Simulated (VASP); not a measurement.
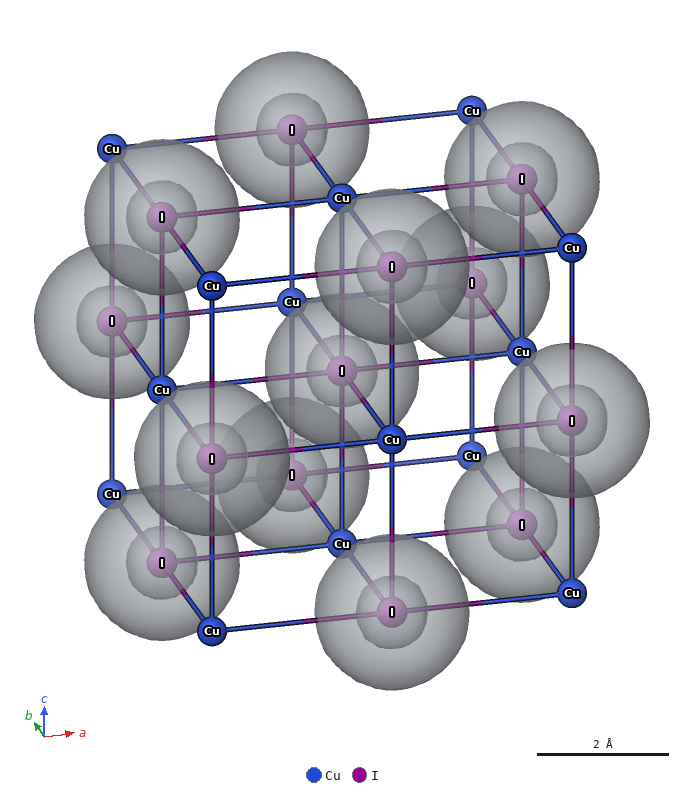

The picture shows: CuI. Isosurface of the ELF at 0.8 (grey), seen at an oblique angle. Only the valence region is drawn (cores and ρ < 0.01 e/Å³ removed). Sticks mark near contacts.

Space group Fm-3m; a cell that goes back to a database of computed crystals (as listed there, or changed since), not necessarily the ambient phase.

Method: VASP 6.6.1, Kohn-Sham DFT of a periodic cell, PBE, VASP PAW PBE potentials, recommended.

Core electrons are frozen (PAW), and the valence fields are smoothed inside the atomic spheres.

Where are the electrons localised?

At this value the surface marks out four regions wrapped around I (the valence shell of each), counted in one cell of 8 atoms. Regions shared between cells count once. Along the contacts the grid gives the following. Cu–I (2.86 Å): the ELF is about 0.50 at the midpoint and 0.15 at its lowest between the atoms.

The PBE single point behind this (2 atoms in its input) took 8.1 s of wall time on one MPI rank of Intel Xeon Platinum 8488C (Sapphire Rapids). The command was `mpirun -np 1 vasp_std > vasp.out`. The host was shared with other jobs, which can slow a run.
